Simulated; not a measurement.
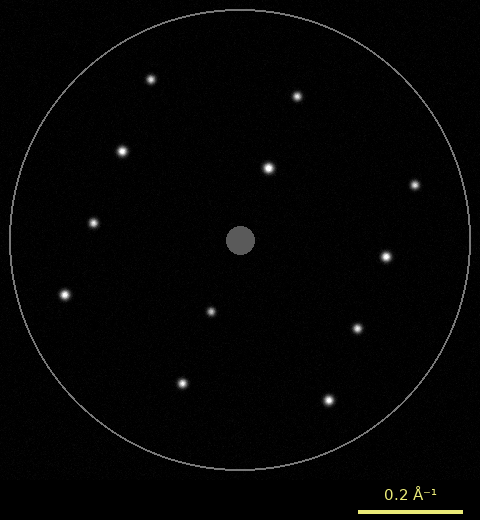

Simulated LEED pattern at 45 eV and normal incidence, from the upper face of a slab model. Spot positions follow from the surface net; brightness is a rough single-scattering estimate from the outer layers, good only for telling present from absent.

Q: Find the real-space surface cell from the pattern.

A: The spots form a centred rectangular reciprocal net with shortest vectors 0.150 and 0.286 Å⁻¹ at 74.8°. The primitive real-space mesh has edges 3.63 and 6.91 Å at 74.8° (or its supplement) and area 24.2 Å².

The slab has composition ZrS2 (12 atoms a cell, 9.3 Å thick). Structure: the geometry relaxed in a fixed cell with DFT PBEsol, scalar-relativistic, plane waves, PAW.

```
S Zr
1.0
     3.62783    0.00000    0.00000
    -1.81392    6.67175    0.00000
     0.00000    0.00000   24.92286
S Zr
8 4
Direct
  0.17696 0.35620 0.31203
  0.45152 0.89097 0.31575
  0.78481 0.57053 0.41619
  0.04606 0.09341 0.43708
  0.39562 0.79207 0.52551
  0.66037 0.32147 0.54474
  0.01281 0.02649 0.63457
  0.27412 0.54899 0.65557
  0.59902 0.19950 0.36365
  0.21466 0.43033 0.47155
  0.82591 0.65274 0.58086
  0.44098 0.88296 0.68477
```

Run time: the PBEsol relaxation behind this (12 atoms in its input) took 13 min of wall time on one thread (processor not recorded). The command was `dft run input.yaml --threads 1 --pin off --max-ram 3072MiB --backend cpu --events-out ev --progress --plain --runs-dir out`. The program was a development build.
